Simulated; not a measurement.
System: SrSnP, space group P4/nmm (No. 129).

Input of the run:
```
crystal:
  lattice:
    - [4.2813750433, 0.0, 0.0]
    - [0.0, 4.2813750433, 0.0]
    - [0.0, 0.0, 8.7698744675]
  atoms:
    - { symbol: Sr, position: [0.0, 0.5, 0.6682029685] }
    - { symbol: Sr, position: [0.5, 0.0, 0.3317970315] }
    - { symbol: Sn, position: [0.5, 0.0, 0.9489304813] }
    - { symbol: Sn, position: [0.0, 0.5, 0.0510695187] }
    - { symbol: P, position: [0.0, 0.5, 0.3297624238] }
    - { symbol: P, position: [0.5, 0.0, 0.6702375762] }
basis:
  ecutwfc: 420
kpoints:
  mp_grid: { grid: [8, 8, 4] }
hamiltonian:
  xc: lda
scf:
  occupations: { method: fermi_dirac, width: 0.15 }
output:
  forces: true
  stress: true
  eigenvalues: true
elastic:
  mode: relaxed_ion
  amplitude: 0.005
```

Calculation: elastic stress-strain coefficients at zero temperature from small strains of the given cell, Voigt order xx yy zz yz xz xy, Cartesian axes of the cell vectors; plane waves with PAW datasets, Γ-centred k mesh. Level: LDA, no spin polarisation.

```json
{"setting": "wave cutoff", "value": "420 eV"}
{"setting": "k mesh", "value": "8×8×4"}
{"setting": "occupations", "value": "Fermi–Dirac"}
{"setting": "smearing width", "value": "0.15 eV"}
{"setting": "ions", "value": "relaxed"}
{"setting": "strain amplitude", "value": "0.005"}
```

Predict the Young's modulus as a surface whose radius and colour give its value in each direction.

Over all directions E runs from 46 to 127 GPa, a ratio of 2.8, a strong anisotropy. E is 48 GPa along x, 48 GPa along y and 127 GPa along z, and 63 GPa along the body diagonal x + y + z. The Hill averages are K = 50 GPa and G = 28 GPa, Poisson's ratio 0.26; K/G = 1.76.

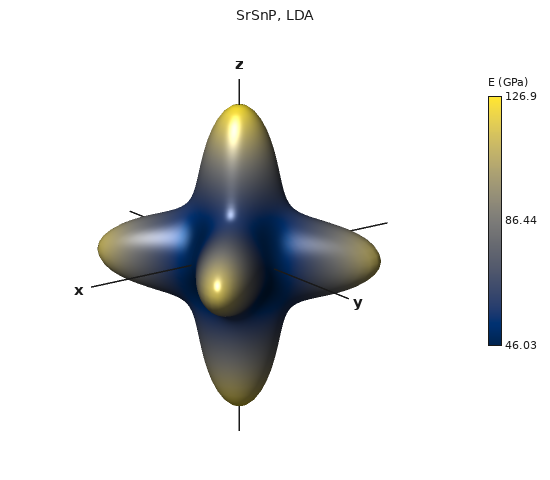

Caveats: metal sensitive to the k mesh.

A run of the LDA elastic-constant calculation behind this (6 atoms in its input) took 18 min of wall time on 2 threads of Intel Xeon at 2.5 GHz (Skylake/Cascade Lake), with a peak memory of 0.81 GiB. The command was `dft run input.yaml --threads 2 --pin off --max-ram 6144MiB --backend cpu --events-out ev --progress --plain --runs-dir out`. The host was shared, so the time is rough. The program was a development build.
